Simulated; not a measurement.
The coordinates of a crystal:

```cif
data_structure
_symmetry_space_group_name_H-M 'P 1'
_symmetry_Int_Tables_number 1
_cell_length_a 2.8570
_cell_length_b 2.8570
_cell_length_c 2.8570
_cell_angle_alpha 90.000
_cell_angle_beta 90.000
_cell_angle_gamma 90.000
_cell_volume 23.32
loop_
_atom_site_label
_atom_site_type_symbol
_atom_site_fract_x
_atom_site_fract_y
_atom_site_fract_z
_atom_site_occupancy
Fe1 Fe 0.50000 0.50000 0.50000 1
Co1 Co 0.00000 0.00000 0.00000 1
```

Describe what this structure looks like.

Its composition is FeCo. It takes space group Pm-3m (No. 221) on a primitive cubic lattice. Prototype: caesium chloride (CsCl, B2) type. With Z = 1, the cell contains 1 Fe, 1 Co. Fe is coordinated by eight Co in a cubic arrangement at 2.47 Å. The neighbours of Co are eight Fe in a cubic arrangement at 2.47 Å. Some metal-metal contacts may not be counted. The bonds build a three-dimensional framework.

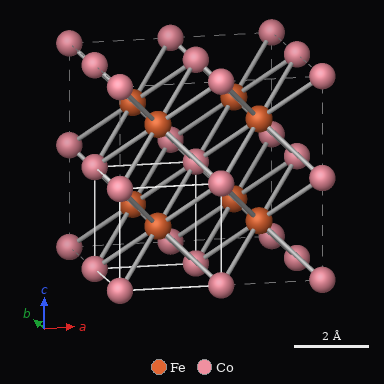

Shown here is a ball-and-stick view of the crystal, taken slightly off an axis. The picture spans 2×2×2 cells, one conventional unit cell being drawn with solid lines. Colours: iron orange, cobalt pink.

The model was built from a structure as deposited in the Crystallography Open Database. Earlier steps of the study may have refined or changed the cell and positions. A calculation with the program used it as input.

Time and hardware: a run of the PBE single point behind this (2 atoms in its input) took 2.3 s of wall time on one thread of Arm Neoverse V1. Command: `dft run input.yaml --threads 1 --pin off --max-ram 2560MiB --backend cpu --events-out ev --progress --plain --runs-dir out`. The host was shared, so the time is rough. The program was a development build.
